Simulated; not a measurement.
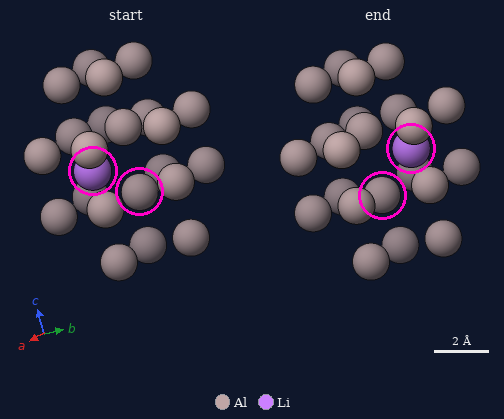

The two relaxed end points of a path for a defect cell of composition LiAl27 (28 atoms in the cell). The picture is a spheres-only view of the atoms within 4.3 Å of the middle of the path, seen slightly off an axis. The atoms that move most are ringed.

Level of theory: DFT PBE, scalar-relativistic, plane waves, PAW.

Settings: plane-wave cutoff 420 eV; k-point mesh 3 × 3 × 3; Gaussian smearing 0.1 eV; 5 movable images; climbing image.

Start:
```xyz
28
Lattice="-6.0624 -6.0624 0.0000 -6.0624 0.0000 -6.0624 0.0000 -6.0624 -6.0624" Properties=species:S:1:pos:R:3 pbc="T T T"
Al   -8.0759   -8.0787   -8.0713
Al   -6.0805   -6.0838   -8.0530
Al   -4.0404   -4.0440   -7.8993
Al   -6.0504   -8.0905   -6.0477
Al   -4.0360   -6.0509   -6.0798
Al   -8.0749  -10.0999   -6.0719
Al   -4.0426   -7.7877   -4.0249
Al   -8.0631   -6.0553  -10.1025
Al   -0.2142   -4.0455   -4.0276
Al   -8.0834   -6.0580   -6.0521
Al   -6.0517   -4.0375   -6.0781
Al  -10.0984   -8.0747   -6.0705
Al   -6.0643   -6.0619   -4.0401
Al   -4.0315   -4.0306   -4.0514
Al   -8.0725   -8.0710   -4.0402
Al  -10.0984   -6.0671   -8.0804
Al   -8.0597   -4.0375   -8.0890
Al   -0.0092   -2.0096   -2.0004
Al   -7.8011   -4.0470   -4.0253
Al   -6.0544   -8.0647  -10.1026
Al   -4.0411   -0.2022   -4.0283
Al   -6.0677  -10.0999   -8.0822
Al   -4.0360   -8.0596   -8.0906
Al   -2.0037   -0.0155   -1.9968
Al   -4.0428   -4.0476   -0.3178
Al   -8.0987   -8.1009  -12.1002
Al   -6.0647   -0.0050   -6.0597
Li  -10.0586  -10.0402  -10.1982
```

End:
```xyz
28
Lattice="-6.0624 -6.0624 0.0000 -6.0624 0.0000 -6.0624 0.0000 -6.0624 -6.0624" Properties=species:S:1:pos:R:3 pbc="T T T"
Al   -8.0647   -8.0817   -8.0752
Al   -6.0838   -6.0322   -8.1013
Al   -4.0375   -4.0573   -8.0725
Al   -6.2646   -8.0700   -6.0619
Al   -4.0440   -5.8785   -6.0612
Al   -2.0122   -4.0497   -6.0568
Al  -10.1094   -8.0669   -9.8219
Al   -8.0787   -6.0505  -10.0967
Al   -6.0580  -10.0937   -4.0418
Al   -8.0596   -6.0698   -6.0568
Al   -6.0509   -4.0590   -6.0568
Al   -4.0306   -2.0306   -6.0523
Al   -6.0780   -6.0384   -4.0245
Al   -4.0375   -4.0510   -4.0333
Al   -8.0710   -8.0818   -4.0309
Al   -4.0374   -6.0614   -2.0260
Al   -2.0281   -4.0269   -2.0087
Al   -6.0619   -8.0818   -2.0227
Al   -8.1009  -10.0794  -10.1195
Al   -6.0553   -8.0817  -10.0839
Al   -4.0375   -6.0682  -10.0805
Al   -6.0674  -10.1013   -8.0855
Al   -4.0455   -2.0068   -2.2350
Al   -8.0720  -12.1045   -8.0924
Al  -10.1100   -4.3595   -6.0637
Al   -7.7877   -2.0041   -6.0634
Al   -0.0047   -6.0596   -6.0568
Li   -3.9778   -8.1774   -6.0170
```

> What barrier does the band find between them, and by what path?

The two ends have the same energy, and the highest point, image 3, lies 0.98 eV above the start. The Li atom travels furthest, 2.65 Å from end to end, along [−1 1 0], on a path that bends up to 0.26 Å away from the straight line. At the highest image its nearest neighbour (Al) is 2.05 Å away, against 2.25 Å at the start, and the surrounding atoms stand up to 0.43 Å off the mean of their end positions. The band is converged.

Energies of the converged images:

```
image  path (Å)  E (eV)
    0      0.00   0.000
    1      0.61   0.106
    2      1.22   0.633
    3      1.82   0.979
    4      2.41   0.642
    5      3.01   0.106
    6      3.60   0.000
```

The geometry at the top of the path:

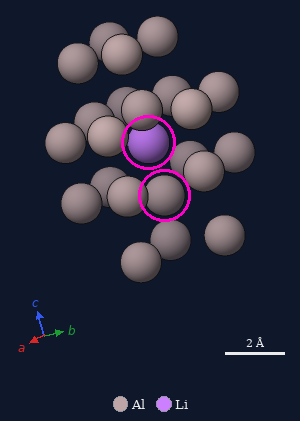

Time and hardware: a run of the PBE path search behind this (28 atoms in its input) took 3.5 min of wall time on 4 threads of Intel Xeon 6975P-C (Granite Rapids), with a peak memory of 2.9 GiB. The command was `dft run input.yaml --threads 4 --pin off --max-ram 8192MiB --backend cpu --events-out ev --progress --plain --runs-dir out`. The host was shared, and the program was a development build.
